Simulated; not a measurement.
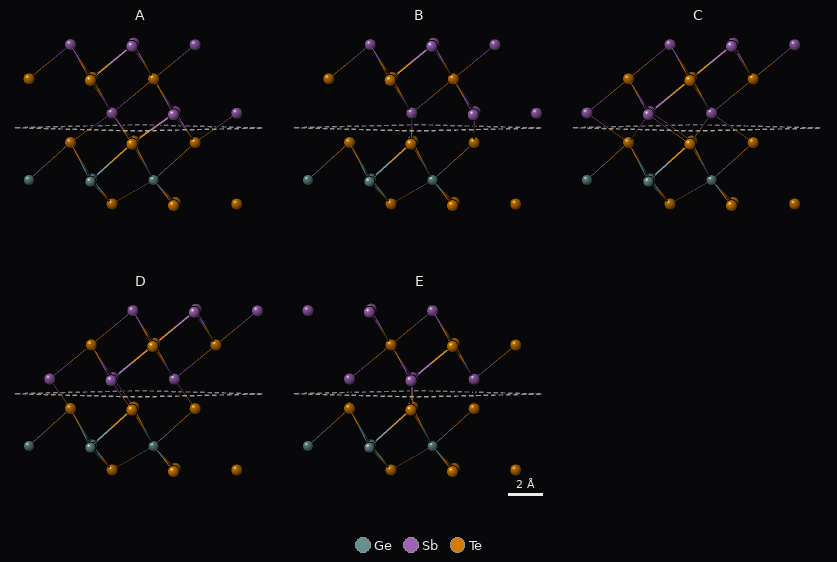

Frames of a one-coordinate scan of a crystal of Ge$_{2}$Sb$_{2}$Te$_{5}$ (P-3m1). A ball-and-stick model of the layers on both sides of the dashed plane, seen from the side, nearly along that plane.

All numbers below come from DFT PBE, scalar-relativistic, plane waves, PAW. Set-up: plane-wave cutoff 420 eV; k-point mesh 11 × 11 × 3; occupations gaussian; smearing width 0.15 eV; no spin polarisation. Energies (free energies at the smearing named) are counted from the relaxed crystal.

Question: What is being scanned?

Answer: The crystal above a cut along the (0 0 1) plane of the conventional cell (between a plane of Te below and one of Sb above, 1.75 Å apart) is slid rigidly by fractions of an in-plane lattice vector 7.39 Å long (a generalised stacking fault). In the frames the slip is 0.00 (A), 0.167 (B), 0.333 (C), 0.50 (D), 0.667 (E). One cut stands in each cell, which starts 18.1 Å high; nothing is relaxed, and the dashed outline marks the cut. Their energies are 0 mJ/m², 710 mJ/m², 428 mJ/m², 4124 mJ/m², 17985 mJ/m².

Run times: 5 of the runs behind this (PBE single point; inputs of 9 atoms) needed 34 s to 2 min of wall time each (median 1.8 min), on 2 threads of Arm Neoverse V2. The hosts were shared, so the times are rough. The program was a development build.
